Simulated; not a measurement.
```yaml
crystal:
  lattice:
    - [3.82016, 0.00000, 0.00000]
    - [0.00000, 3.82016, 0.00000]
    - [0.00000, 0.00000, 17.86304]
  atoms:
    - { symbol: Sn, position: [0.75000, 0.25000, 0.22393] }
    - { symbol: O, position: [0.25000, 0.25000, 0.29007] }
    - { symbol: O, position: [0.75000, 0.75000, 0.29007] }
    - { symbol: Sn, position: [0.25000, 0.75000, 0.35621] }
    - { symbol: H, position: [0.25000, 0.00000, 0.44325] }
```

A point of a scan over the structure, not its minimum; not relaxed (largest force 0.7 eV/Å); PAW files of the earlier set (soft_1); the program warned that a starting moment wasn't kept; spin-polarised, but the moments vanished.

Computed with DFT PBE+D3(BJ), scalar-relativistic, plane waves, PAW.

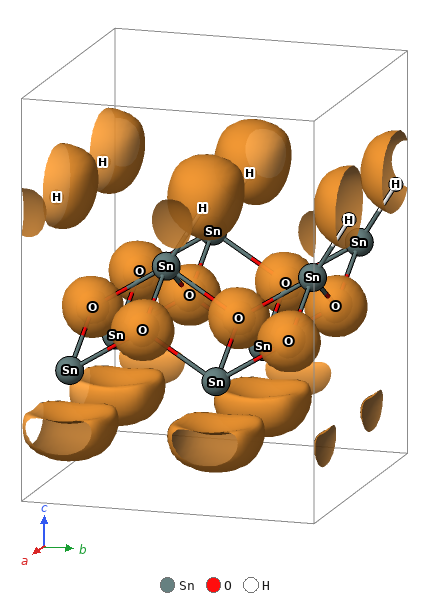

Sn₂HO₂ (slab). Isosurface of the ELF at 0.75 (orange), seen slightly off an axis. Core shells and regions of very low density are left out. Sticks mark near contacts.

### Where are the electrons localised?

The ELF exceeds this value in one region around a hydrogen nucleus, one lobe on Sn, pointing away from the bonds (lone pairs) and two regions wrapped around O (the valence shell of each), counted in one cell of 5 atoms. Counts are for one cell; the picture repeats the cell along the surface.

Values along some short contacts:
Sn–H (1.82 Å): the ELF climbs to about 1 towards the hydrogen. Sn–O (2.25 Å): the ELF peaks at about 0.85 in the valence shell of O, 0.6 Å from its nucleus, and is about 0.20 at the midpoint (no localised pair shows between them).

### Does the calculation give a band gap?

It is metallic or semimetallic at this level of theory: no gap opens.

A run of the PBE+D3(BJ) relaxation behind this (5 atoms in its input) took 3.1 min of wall time on one thread of Intel Xeon Platinum 8259CL (Skylake/Cascade Lake), with a peak memory of 0.55 GiB. Launch command: `dft run input.yaml --threads 1 --pin off --max-ram 3072MiB --backend cpu --events-out ev --progress --plain --runs-dir out`. The host was shared, so the time is rough. The program was a development build.
